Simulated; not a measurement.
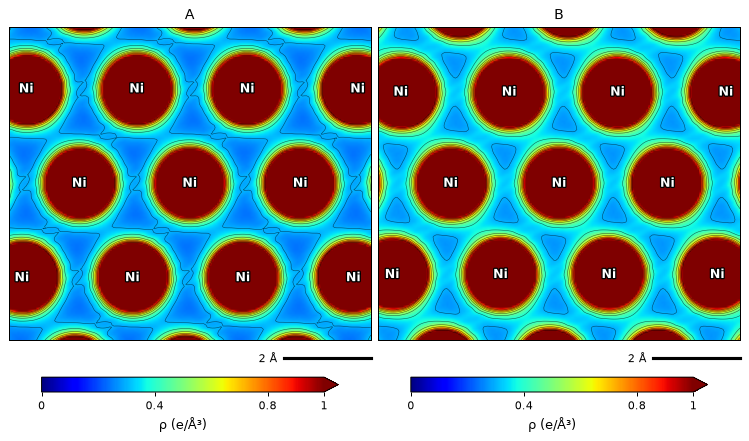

Ni. The valence electron density of two cells that differ in size and shape, on the (001) plane of each (indices in the axes of the calculation cell), at one length scale and on one colour scale: A has 11.5 Å³ an atom and B 10.6.

Space group I4/mmm; spin-polarised.

Theory: DFT PBEsol, scalar-relativistic, plane waves, PAW.

The density is the valence pseudo-density of a PAW calculation; it isn't the true density close to the nuclei.

The larger cell:

```
Ni
1.0
     0.00000    1.76795    1.83867
     1.76795    0.00000    1.83867
     1.76795    1.76795    0.00000
Ni
1
Cartesian
  0.0000 0.0000 0.0000
```

The smaller cell: a = 2.502 Å, b = 2.502 Å, c = 2.400 Å, α = 61.34°, β = 61.34°, γ = 57.32°.

### What does the compression do to the bonding and the properties?

From the larger cell to the smaller, the shortest Ni–Ni contact goes from 2.50 to 2.40 Å, and the density at its midpoint from 0.31 to 0.37 e/Å³; the pressure goes from −18 to −3.7 GPa.

Time and hardware: two timed runs behind this (PBEsol single point) took 29 s of wall time each, on one thread of Arm Neoverse V2. The hosts were shared, so the times are rough. The program was a development build.
